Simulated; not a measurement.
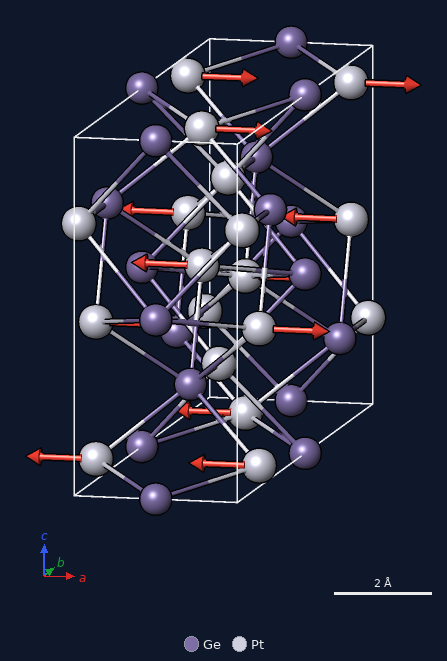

One vibrational mode of solid Ge2Pt3 at the zone centre. The red arrows give the relative displacements of the atoms. A ball-and-stick model of the conventional cell (2 times the calculation's cell), seen slightly off an axis. Lengths and directions refer to the drawn axes.

Level of theory: DFT PBEsol, scalar-relativistic, plane waves, PAW. (plane-wave cutoff 420 eV; k-point mesh 10 × 6 × 6; occupations fermi dirac; smearing width 0.15 eV; no spin polarisation)

The frequencies depend somewhat on the k-mesh and the smearing.

**What mode is this, and where does it lie in the spectrum?**

This is the B₂g mode at 91 cm⁻¹, optical level 8 of 27, counted from below, Raman-active by symmetry. The Ge (4b) and Ge (4c) atoms stay at rest; the Pt (4c) atoms hardly move; all motion is along a; atoms of one kind move against one another, with no net shift of their sublattice.

Time and hardware: the PBEsol phonon run behind this needed 38 min on 4 threads of Intel Xeon at 2.5 GHz (Skylake/Cascade Lake), with a peak memory of 7.2 GiB. The host was shared with other jobs. The program was a development build.
